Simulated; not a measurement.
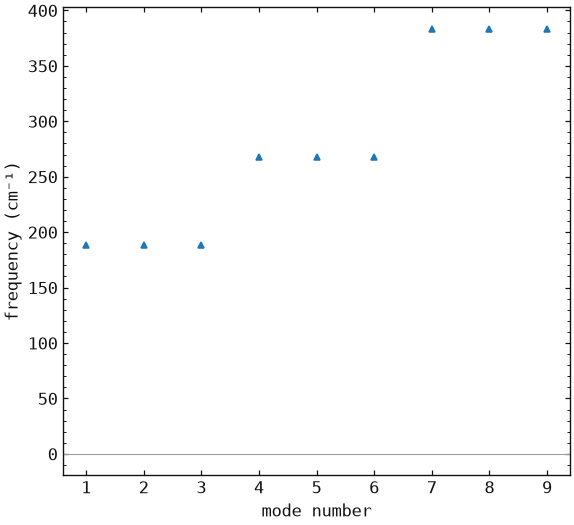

Plotted: zone-centre optical phonon frequencies (the three acoustic modes are left out).

Calculation: harmonic phonon frequencies at the zone centre with atoms at rest in the given cell, without the long-range term of polar modes, the three translations left out, imaginary frequencies are negative; plane waves with PAW datasets, Γ-centred k mesh. Level: LDA, no spin polarisation.

Question: For which of these solids was it computed?
A. NbB₂, P6/mmm (No. 191), 9.1 Å³/atom
B. NaHg₂, P6/mmm (No. 191), 21.9 Å³/atom
C. NbH₂, Fm-3m (No. 225), 7.7 Å³/atom
D. LiGa, Fd-3m (No. 227), 13.6 Å³/atom

Answer: D, LiGa: modes from 188.2 to 383.5 cm⁻¹. The others give: NbB₂, modes from 418.3 to 791.3 cm⁻¹; NaHg₂, modes from 34.5 to 139.5 cm⁻¹; NbH₂, modes from 1098.1 to 1283.1 cm⁻¹.

For LiGa, limits of the calculation: metal sensitive to the k mesh.

For NaHg₂, limits of the calculation: metal sensitive to the k mesh.

For NbB₂, limits of the calculation: metal sensitive to the k mesh.

For NbH₂, limits of the calculation: metal sensitive to the k mesh.

Cost: 4 timed runs behind this (LDA phonon) took 25 s to 5 min of wall time each, on one thread of Arm Neoverse V1 or Arm Neoverse V2. Launch command: `dft run input.yaml --threads 1 --pin off --max-ram 3072MiB --backend cpu --events-out ev --progress --plain --runs-dir out`. The hosts were shared with other jobs. The program was a development build.
